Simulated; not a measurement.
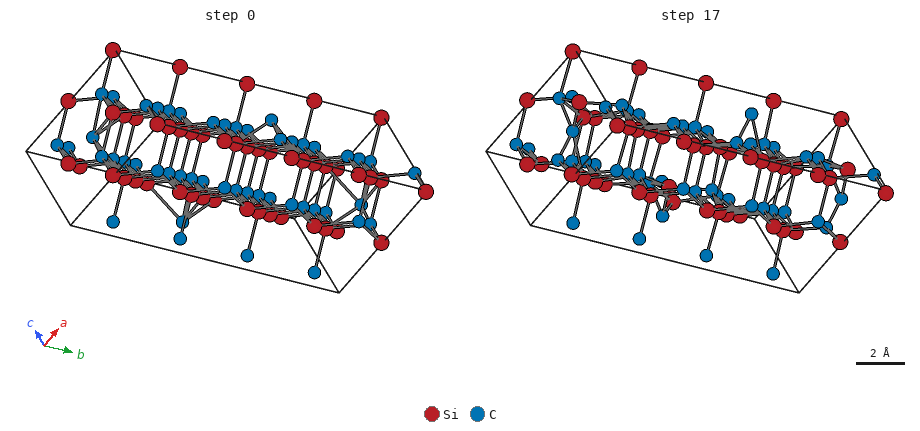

The structure of a defect cell of composition Si$_{16}$C$_{17}$ before (left) and after (right) a relaxation, at one scale.

The picture is a ball-and-stick view of the conventional cell (2 times the calculation's cell) (origin shifted), seen from a free direction. Lengths and directions refer to the drawn axes.

Case: C interstitial, charge +0, atoms relaxed.

These are results of an electronic-structure code, DFT PBE, scalar-relativistic, plane waves, PAW, not measurements.

The input:
```yaml
crystal:
  lattice:
    - [4.3797259441, 4.3797259441, 4.3797259441]
    - [-4.3797259441, 4.3797259441, -4.3797259441]
    - [-4.3797259441, -4.3797259441, 4.3797259441]
  atoms:
    - { symbol: Si, position: [0.25, 0.0, 0.0] }
    - { symbol: Si, position: [0.25, 0.75, 0.25] }
    - { symbol: Si, position: [0.5, 0.75, 0.0] }
    - { symbol: Si, position: [0.25, 0.5, 0.5] }
    - { symbol: Si, position: [0.5, 0.5, 0.25] }
    - { symbol: Si, position: [0.75, 0.5, 0.0] }
    - { symbol: Si, position: [0.25, 0.25, 0.75] }
    - { symbol: Si, position: [0.5, 0.25, 0.5] }
    - { symbol: Si, position: [0.75, 0.25, 0.25] }
    - { symbol: Si, position: [0.0, 0.25, 0.0] }
    - { symbol: Si, position: [0.5, 0.0, 0.75] }
    - { symbol: Si, position: [0.75, 0.0, 0.5] }
    - { symbol: Si, position: [0.0, 0.0, 0.25] }
    - { symbol: Si, position: [0.75, 0.75, 0.75] }
    - { symbol: Si, position: [0.0, 0.75, 0.5] }
    - { symbol: Si, position: [0.0, 0.5, 0.75] }
    - { symbol: C, position: [0.5, 0.25, 0.25] }
    - { symbol: C, position: [0.5, 0.0, 0.5] }
    - { symbol: C, position: [0.75, 0.0, 0.25] }
    - { symbol: C, position: [0.5, 0.75, 0.75] }
    - { symbol: C, position: [0.75, 0.75, 0.5] }
    - { symbol: C, position: [0.0, 0.75, 0.25] }
    - { symbol: C, position: [0.5, 0.5, 0.0] }
    - { symbol: C, position: [0.75, 0.5, 0.75] }
    - { symbol: C, position: [0.0, 0.5, 0.5] }
    - { symbol: C, position: [0.25, 0.5, 0.25] }
    - { symbol: C, position: [0.75, 0.25, 0.0] }
    - { symbol: C, position: [0.0, 0.25, 0.75] }
    - { symbol: C, position: [0.25, 0.25, 0.5] }
    - { symbol: C, position: [0.0, 0.0, 0.0] }
    - { symbol: C, position: [0.25, 0.0, 0.75] }
    - { symbol: C, position: [0.25, 0.75, 0.0] }
    - { symbol: C, position: [0.7386575255, 0.0059978434, -0.01600952] }
basis:
  ecutwfc: 420
  xc_grid: 2
kpoints:
  mp_grid: { grid: [2, 2, 2], shift: [0.5, 0.5, 0.5] }
hamiltonian:
  xc: pbe
scf:
  occupations: { method: gaussian, width: 0.02 }
output:
  forces: true
  stress: false
  eigenvalues: true
relax:
  adjacent_minimum: "off"
  f_tol: 0.02
  max_steps: 60
```

Command:
```bash
dft run input.yaml --threads 4 --pin off --max-ram 8192MiB --backend cpu --events-out ev --progress --plain --runs-dir out
```

Q: Summarise the run.

A: The atom that moves furthest is C33 (1.08 Å roughly along [3 1 0]). By element the largest moves are C 1.08 Å, Si 0.57 Å. The lattice vectors keep their values. Near-neighbour distances that change, for instance: C19–C33 2.007 → 3.127 Å, Si13–C33 2.336 → 3.405 Å, Si3–C33 2.241 → 2.960 Å, Si11–C27 1.896 → 2.611 Å. Near contacts open: Si11–C27 (1.90 → 2.61 Å). Bond angles that change, for instance: Si6–C27–C33 176.7° → 123.6°, Si10–C33–Si11 95.2° → 145.6°, Si11–C33–C27 58.9° → 106.8°. Over 13 accepted moves (17 points after the start) the energy falls by 4.165 eV per cell of the calculation. The largest force component goes from 3.1 to 0.0043 eV/Å. The line search rejected the trial steps at points 8, 11, 13, 15 of the run, counted from 0.

Limits of the set-up: the periodic images lie only 7.6 Å apart, so the values are limited by the cell's size.

A run of the PBE relaxation behind this (33 atoms in its input) needed 67 s on 4 threads of Intel Xeon at 2.6 GHz (Ice Lake), with a peak memory of 0.97 GiB. The host was shared, so the time is rough. The program was a development build.
